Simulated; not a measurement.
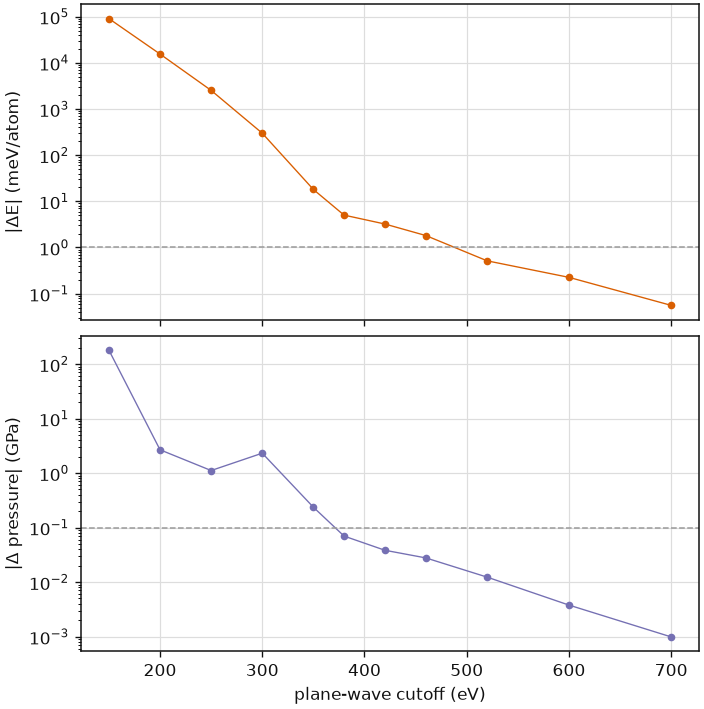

Convergence test: the plane-wave cutoff (density cutoff scaled with it) is varied and all else is held.
Cu (I4/mmm, 1 atom in the cell); the program, DFT PBEsol, scalar-relativistic, plane waves, PAW; 20×20×20 k-mesh, Gaussian smearing of 0.1 eV.
ΔE is the free energy less its value at the largest setting, 850 eV.
Dashed lines or grey bands mark the tolerance: 1 meV/atom and 0.1 GPa.
The pressure holds the program's Pulay correction for the finite basis; without it, low cutoffs would be much further off.
Values: 150 eV, 200 eV, 250 eV, 300 eV, 350 eV, 380 eV, 420 eV, 460 eV, 520 eV, 600 eV, 700 eV and 850 eV.

### What is enough for the free energy to 1 meV/atom?

The free energy is within 1 meV/atom of the largest setting's value from 520 eV on. It is off by 90000 meV/atom at 150 eV, 18 meV/atom at 350 eV and 1.8 meV/atom at 460 eV (always above it). The smaller bases give higher energies, which fall towards the limit as the basis grows.

### And the pressure, to 0.1 GPa?

The pressure is within 0.1 GPa of the largest setting's value from 380 eV on. It is off by 180 GPa at 150 eV, 1.1 GPa at 250 eV and 0.24 GPa at 350 eV (always above it).

Cost: 12 timed runs behind this (PBEsol single point) took 8.1 to 27 s of wall time each (median 13 s), on one thread of Arm Neoverse V1 or Intel Xeon at 2.5 GHz (Skylake/Cascade Lake). Launch command: `dft run input.yaml --threads 1 --pin off --max-ram 2560MiB --backend cpu --events-out ev --progress --plain --runs-dir out`. The hosts were shared, and the program was a development build.
